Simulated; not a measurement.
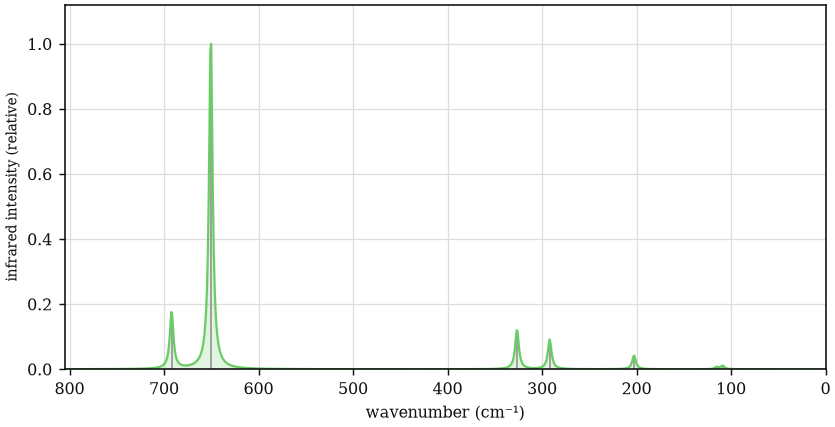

The picture above shows the infrared spectrum of the zone-centre phonons for CsIO₃, space group R3m (No. 160). Lines are broadened by Lorentzians of 4.6 cm⁻¹ full width; the spectrum is scaled to its strongest line. These are zero-field (TO) frequencies; inactive modes don't show.

Structure:
```
CELL_PARAMETERS angstrom
3.11123 1.79627 2.51071
-3.11123 1.79627 2.51071
0.00000 -3.59254 2.51071
ATOMIC_POSITIONS crystal
Cs 0.31146 0.31146 0.31146
I 0.79590 0.79590 0.79590
O 0.82503 0.37979 0.82503
O 0.82503 0.82503 0.37979
O 0.37979 0.82503 0.82503
```

Computed with an electronic-structure code: infrared-active and silent optical phonons at the zone centre of an insulator with atoms at rest in the given cell, intensity summed over the level, zero macroscopic field, imaginary frequencies are negative; PAW. Level: PBEsol, no spin polarisation.

wave cutoff 420 eV; k mesh 6×6×6; occupations fixed; pressure 6 GPa.

This calculation gives: strongest infrared line 650.5 cm⁻¹ and highest clear line 692.0 cm⁻¹.

Now the cell is expanded by 9.0 % in volume, to 18.35 Å³/atom, with shape and atoms relaxed (pressure 2 GPa against 6). What happens?

The strongest infrared line rises from 650.5 to 679.0 cm⁻¹ (+4.4 %) and the highest clear line rises from 692.0 to 713.8 cm⁻¹ (+3.2 %). The shift of the strongest infrared line amounts to a Grüneisen parameter of −0.50.

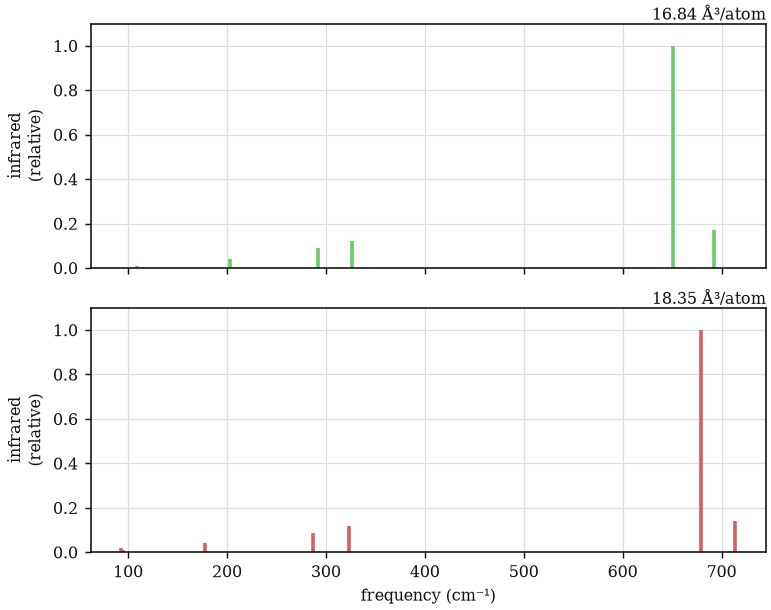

The two results together.

For both, limits of the calculation: response not fully shown to be converged on the k mesh.

Time and hardware: of two timed runs behind this (PBEsol phonon), the shorter took 3.2 min of wall time and the longer 3.3 min, on 2 threads (processor not recorded). The program was a development build.
